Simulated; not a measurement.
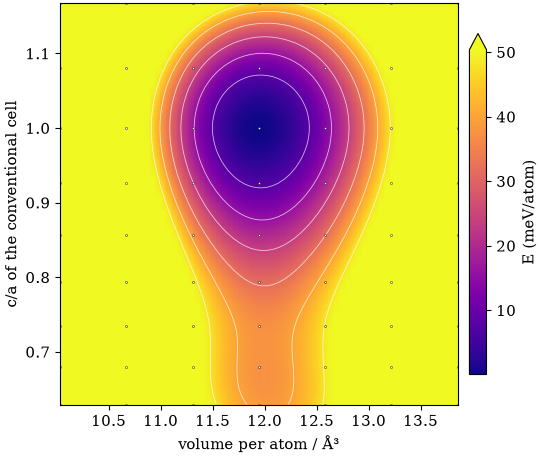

Cu (Fm-3m, No. 225; 1 atom in the cell). The energy is mapped over volume and the cell's shape. First axis: volume per atom. Second axis: c/a of the conventional cell. Nothing is relaxed (symmetry fixes all fractional coordinates). The scan uses a 7 × 9 grid. Points are written as (first, second). Energies are in meV/atom, from the lowest grid point. The calculation used DFT PBE, scalar-relativistic, plane waves, PAW. Settings: cutoff 520 eV, k-mesh 24×24×24, gaussian smearing 0.15 eV, no spin polarisation.

Drawn: a smooth colour map with a few white contour lines, dots at the grid points, one colour for all values above the top of the scale. Between grid points the surface is interpolated.

Question: Where is the minimum, and how stiff is the well along each coordinate?

Answer: The interpolated minimum is at volume per atom ≈ 11.94 Å³, c/a of the conventional cell ≈ 1.000. The curvatures there are about 0.074 eV/(Å³)² and 3 eV, with a cross term of about 0 eV/Å³ (per cell of 1 atoms). Round the minimum the two coordinates are nearly uncoupled.

PAW datasets: the set soft_1.

Cost: the run behind this took 25 min (wall time) on one thread of Arm Neoverse N1. Command: `dft run input.yaml --threads 1 --pin off --max-ram 2048MiB --backend cpu --events-out ev --progress --plain --runs-dir out`. The host was shared, so the time is rough. The program was a development build.
